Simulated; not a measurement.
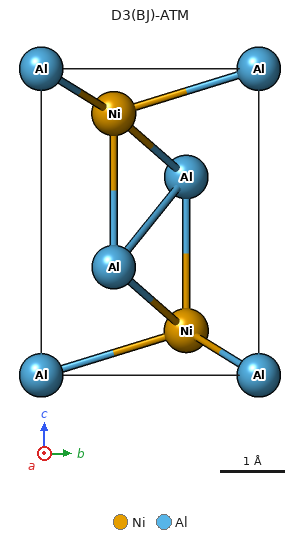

Solid Al3Ni2 (set up in P-3m1), relaxed (cell and atoms) with several dispersion corrections. The picture shows the result with D3(BJ)-ATM. A ball-and-stick model of the cell of the calculation, seen along the a axis.

Computed with an electronic-structure code: PBEsol, built-in PAW. Settings: plane-wave cutoff 420 eV; k-point mesh 8 × 8 × 6; occupations fermi-dirac; smearing width 0.05 eV; collinear spin; cell and atoms relaxed; force threshold 0.01 eV/Å.

```
dispersion correction  volume (Å³/atom)  a (Å)  c (Å)
           D3(BJ)-ATM            13.151  3.962  4.836
                   D4            13.247  3.972  4.847
               D3(BJ)            13.081  3.955  4.828
                 none                 ?      ?      ?
```

One row is withheld. What does the calculation give there?

With none the volume is the largest of the series, above D4 (13.247). The calculation gives 13.484 Å³/atom (a = 3.997 Å, c = 4.874 Å). In order of volume: D3(BJ) < D3(BJ)-ATM < D4 < none; the spread is 3.1 %.

Whether another phase lies lower wasn't checked.

Limits of the set-up: only the magnetic order of this start and cell was tried (total moment 0.0 μB per cell).

Cost: 4 timed runs behind this (inputs of 5 atoms) needed 15 to 21 s of wall time each, on 2 threads of Intel Xeon 6975P-C (Granite Rapids). For example: PBEsol cell relaxation, 15 s; PBEsol+D4 cell relaxation, 17 s; PBEsol+D3(BJ) cell relaxation, 18 s. Each time covers all that its run computed. The hosts were shared, and the program was a development build.
